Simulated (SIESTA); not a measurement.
## A series of single points on PbS

System: PbS (Cmcm, 4 atoms in the cell).
Method: Kohn-Sham DFT of a periodic cell, LDA, PseudoDojo 0.4 standard, converted to PSML, no spin polarisation (SIESTA 5.4.2).

The 7 runs differ only in the geometry, by an even scaling of the cell at fixed fractional positions. The structure derives from a Materials Project entry.

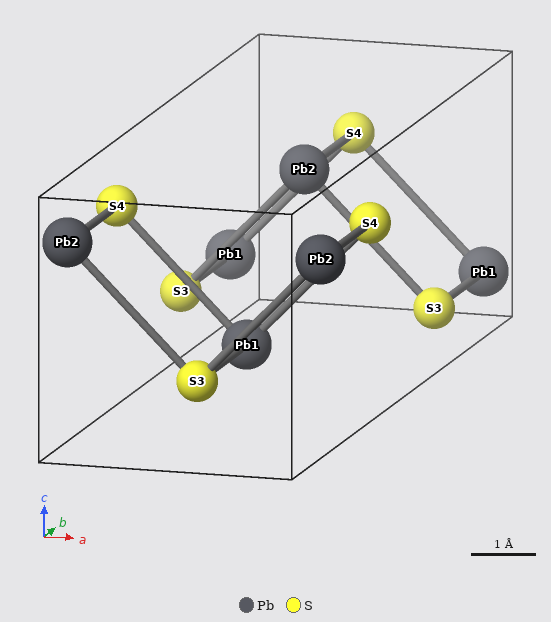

Figure 1. The structure of run 4 (ball-and-stick view of the cell 2 times as large as that of the calculation, set on its symmetry axes, seen slightly off an axis; atoms are numbered from 1 in the order of the input). An atom can appear more than once, as a periodic image.

**Input of run 4**
```
SystemName                      PbS
SystemLabel                     PbS
NumberOfSpecies                 2
NumberOfAtoms                   4
%block ChemicalSpeciesLabel
  1  82 Pb
  2  16 S
%endblock ChemicalSpeciesLabel

LatticeConstant                 1.0 Ang
%block LatticeVectors
     2.0799526950    -5.9912968650     0.0000000000
     2.0799526950     5.9912968650     0.0000000000
     0.0000000000     0.0000000000     4.2793209400
%endblock LatticeVectors
AtomicCoordinatesFormat         Fractional
%block AtomicCoordinatesAndAtomicSpecies
     0.1305633500     0.8694366500     0.2500000000  1  Pb
     0.8694366500     0.1305633500     0.7500000000  1  Pb
     0.3547970900     0.6452029100     0.2500000000  2  S
     0.6452029100     0.3547970900     0.7500000000  2  S
%endblock AtomicCoordinatesAndAtomicSpecies

%block kgrid.MonkhorstPack
    7   0   0  0.0
    0   7   0  0.0
    0   0   6  0.0
%endblock kgrid.MonkhorstPack
XC.Functional                   LDA
XC.Authors                      PW92
PAO.BasisSize                   DZP
PAO.EnergyShift                 0.003 Ry
Mesh.Cutoff                     500 Ry
OccupationFunction              FD
ElectronicTemperature           0.05 eV
MaxSCFIterations                120
SCF.MustConverge                false
SCF.Mixer.Method                Pulay
SCF.Mixer.Weight                0.25
SCF.Mixer.History               8
SCF.DM.Tolerance                5.0e-05
SCF.H.Tolerance                 1.0e-03 eV
WriteForces                     true
Charge.Mulliken                 end
%block PAO.Basis
  Pb 4
  n=6 0 2
    6.142 0.000
  n=6 1 2
    8.773 0.000
  n=5 2 2
    4.164 0.000
  n=6 2 1
    8.773
%endblock PAO.Basis
```

Command:
```bash
siesta < PbS.fdf > PbS.out 2>&1
```

Run 3 differs from it as follows:
```diff
-     2.0799526950    -5.9912968650     0.0000000000
-     2.0799526950     5.9912968650     0.0000000000
-     0.0000000000     0.0000000000     4.2793209400
+     2.0659928603    -5.9510856073     0.0000000000
+     2.0659928603     5.9510856073     0.0000000000
+     0.0000000000     0.0000000000     4.2505997999
```

**Results, with one run withheld**

```tsv
run	volume per atom (Å³)	free energy per atom, from the lowest run given (meV)	pressure (GPa)	gap on the mesh (eV)
1	25.064	1.32	1.08	0.92
2	25.597	0.00	−0.25	0.98
3	26.130	?	?	?
4	26.664	9.53	−2.51	1.07
5	27.197	19.53	−3.47	1.11
6	27.730	32.55	−4.33	1.14
7	28.263	48.25	−5.08	1.16
```

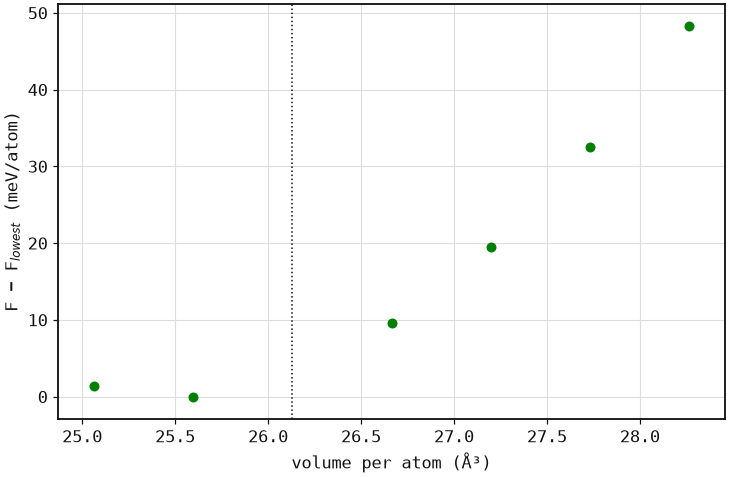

Figure 2. Free energy per atom of the runs given; the dotted line marks run 3.

What should run 3 give?

A cubic polynomial in V^(−2/3) (the Birch–Murnaghan form), fitted to the 6 runs given, misses them by under 0.01 meV per atom. With x = V^(−2/3) − 0.11191 Å⁻², it reads F = 10.288 − 5832.3 x + 8.1533e+05 x² + 1.2e+06 x³ (meV per atom). At run 3 it gives 2.88 meV per atom, and the run itself gives 2.88. The slope of the fit gives a pressure −dF/dV of −1.45 GPa there, and the run prints −1.45 GPa. The fit has its minimum at 25.489 Å³ per atom, where V d²F/dV² gives 61.7 GPa. Cell shape and fractional positions are held, so this is the stiffness under even scaling; the relaxed bulk modulus wasn't computed and can be far lower in a crystal of layers, chains or molecules like this one. The gap on the mesh goes, without turning, from 0.92 eV in run 1 to 1.16 eV in run 7; run 3 has 1.02 eV. These are gaps of this functional on this mesh, which can miss the band edges; they aren't the measured gap.

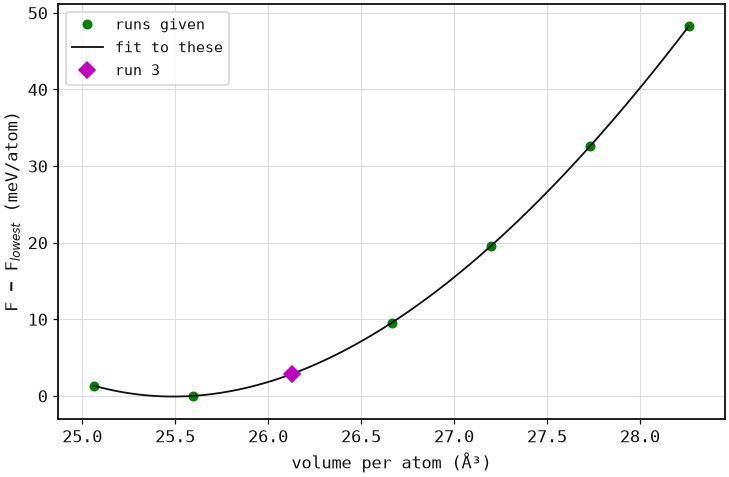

Figure 3. The fit and the withheld run.

**Some lines of the output (run 3)**
```
[...]
outcell: Cell volume (Ang**3)        :    104.5214
stepf: Fermi-Dirac step function
siesta: Etot    =     -4425.284885
siesta: FreeEng =     -4425.284885
        iscf     Eharris(eV)        E_KS(eV)     FreeEng(eV)     dDmax    Ef(eV) dHmax(eV)
siesta: E_KS(eV) =            -4426.6734
siesta: E_KS - E_eggbox =     -4426.6734
siesta: Etot    =     -4426.673422
siesta: FreeEng =     -4426.673423
siesta:         Fermi =      -4.872266
siesta: Cell volume =        104.521402 Ang**3
    Orbital volume contribution        =           4.202819 eV
```

Notes: Points of doubt noted for this run: mulliken charges of long orbitals. Spin–orbit coupling is left out, which matters for Pb. With a small basis of atomic orbitals these values can differ much from converged plane-wave results.

Time and hardware: 7 timed runs behind this (LDA single point; inputs of 4 atoms) needed 2.9 to 3.6 min of wall time each (median 3.3 min), on one thread of Intel Xeon Platinum 8259CL (Skylake/Cascade Lake). Launch command of the longest: `siesta PbS.fdf > PbS.out 2>&1`. The hosts were shared, so the times are rough.
